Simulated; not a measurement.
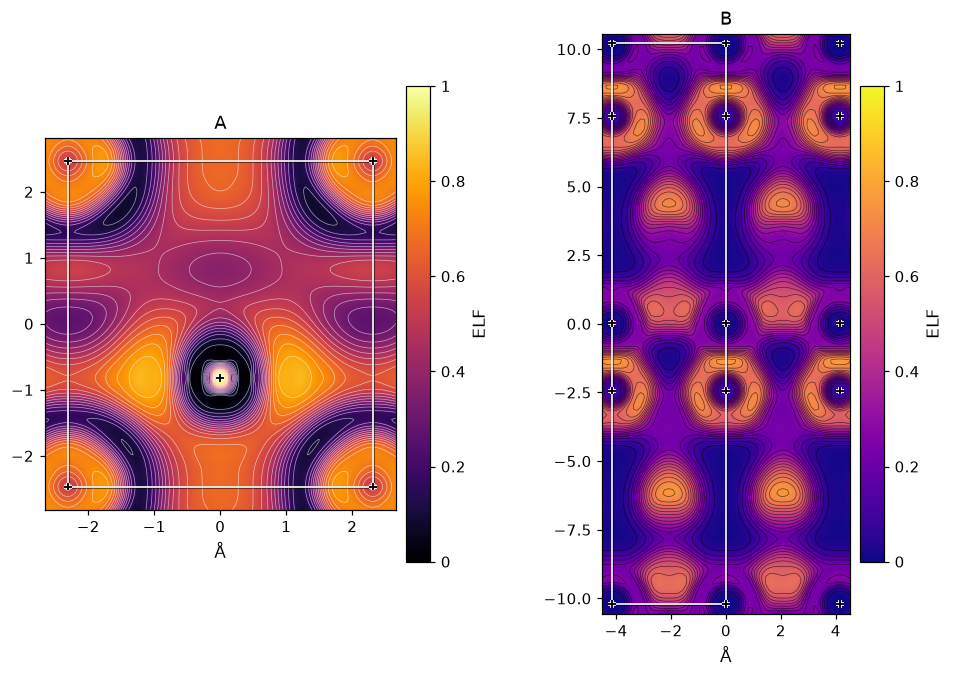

The ELF of 2 systems, each on a plane through atoms (crosses mark nuclei in the plane).

Theory: DFT PBEsol, scalar-relativistic, plane waves, PAW.

System 1: TiAl, the (110) plane of the conventional cell. Space group P-6m2; a structure from a database of computed crystals, not necessarily the ambient phase; computed without spin polarisation; PAW files of the earlier set (soft_1).

System 2: InGaAs2, the (010) plane of the conventional cell. Space group R3m; a structure from a database of computed crystals, not necessarily the ambient phase; PAW files of the earlier set (soft_1).

```cif
data_structure
_symmetry_space_group_name_H-M 'P 1'
_symmetry_Int_Tables_number 1
_cell_length_a 4.1532
_cell_length_b 4.1532
_cell_length_c 20.4257
_cell_angle_alpha 90.000
_cell_angle_beta 90.000
_cell_angle_gamma 120.000
_cell_volume 305.13
loop_
_atom_site_label
_atom_site_type_symbol
_atom_site_fract_x
_atom_site_fract_y
_atom_site_fract_z
_atom_site_occupancy
In1 In 0.33333 0.66667 0.29102 1
In2 In 0.00000 0.00000 0.62435 1
In3 In 0.66667 0.33333 0.95768 1
Ga1 Ga 0.00000 0.00000 0.12499 1
Ga2 Ga 0.66667 0.33333 0.45832 1
Ga3 Ga 0.33333 0.66667 0.79166 1
As1 As 0.00000 0.00000 0.00527 1
As2 As 0.66667 0.33333 0.33860 1
As3 As 0.33333 0.66667 0.67193 1
As4 As 0.33333 0.66667 0.16206 1
As5 As 0.00000 0.00000 0.49539 1
As6 As 0.66667 0.33333 0.82873 1
```

> Which map belongs to which system?

Panel A is system 1, TiAl: the plane holds Ti and Al. Ti–Al (2.83 Å): the ELF is about 0.40 at the midpoint. Panel B is system 2, InGaAs2: the plane holds In, Ga and As. Ga–As (2.45 Å): the ELF peaks at about 0.80 between the atoms.

Run times: of two timed runs behind this (PBEsol single point; inputs of 2 to 4 atoms), the shorter took 12 s of wall time and the longer 48 s, on 2 threads of Arm Neoverse V1. Launch command: `dft run input.yaml --threads 2 --pin off --max-ram 4096MiB --backend cpu --events-out ev --progress --plain --runs-dir out`. The hosts were shared, and the program was a development build.
